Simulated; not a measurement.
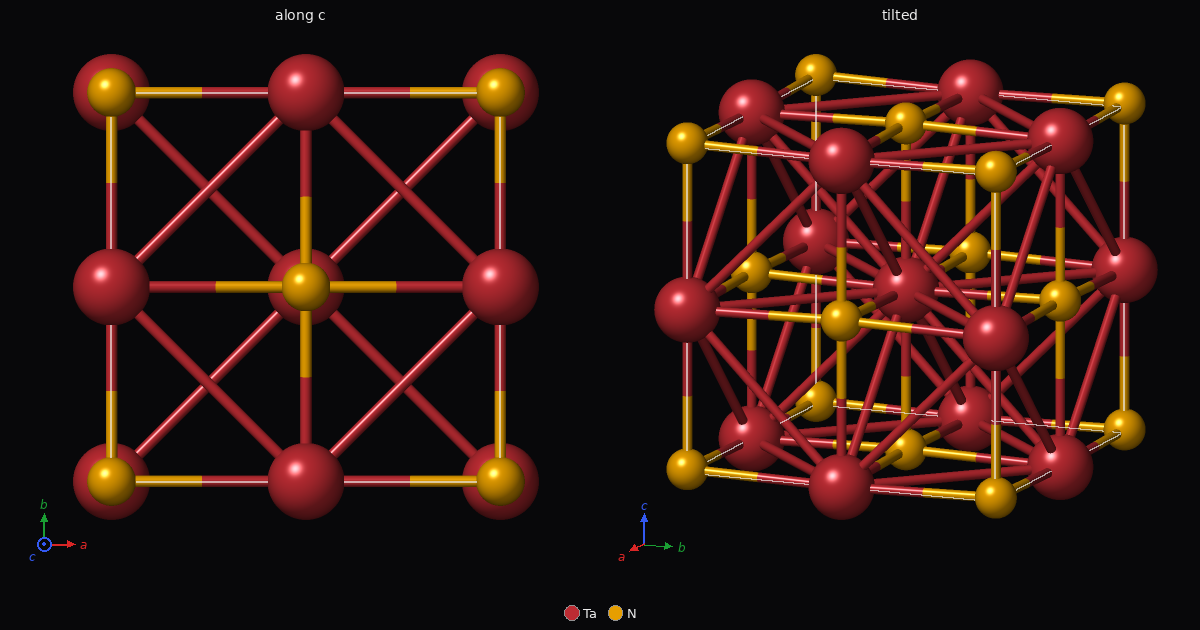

This ball-and-stick model is shown along the c axis and slightly off an axis. One drawn cell (a repeat of the simulation cell) is outlined, and atoms on its boundary appear in each equivalent place.

TaN, a = 4.36 Å, b = 4.36 Å, c = 4.36 Å, α = 90.00°, β = 90.00°, γ = 90.00°.

Level of theory and settings: DFT PBE, scalar-relativistic, plane waves, PAW, plane-wave cutoff 420 eV, k-points about 0.18 Å⁻¹ apart, Gaussian smearing of 0.1 eV, no spin polarisation.

> What is the band gap, if any?

A metal: bands cross the Fermi level.

> Under what pressure is the structure?

The computed pressure is 14.9 GPa (compressed: it would expand). The stress isn't hydrostatic: its largest component is 15.7 GPa in size.

It goes back to a structure as deposited in the Crystallography Open Database. The cell was then strained or its atoms displaced on purpose. An electronic-structure calculation with the program was run on it.

At this level of theory the cell isn't at rest (compressed, at 15 GPa), so its distances can differ from those at equilibrium, the more so the softer the solid.

The PBE single point behind this (2 atoms in its input) took 23 s (wall time) on one thread (processor not recorded). The command was `dft run input.yaml --threads 1 --pin off --max-ram 1331MiB --backend cpu --events-out ev --progress --plain --runs-dir out`. The program was a development build.
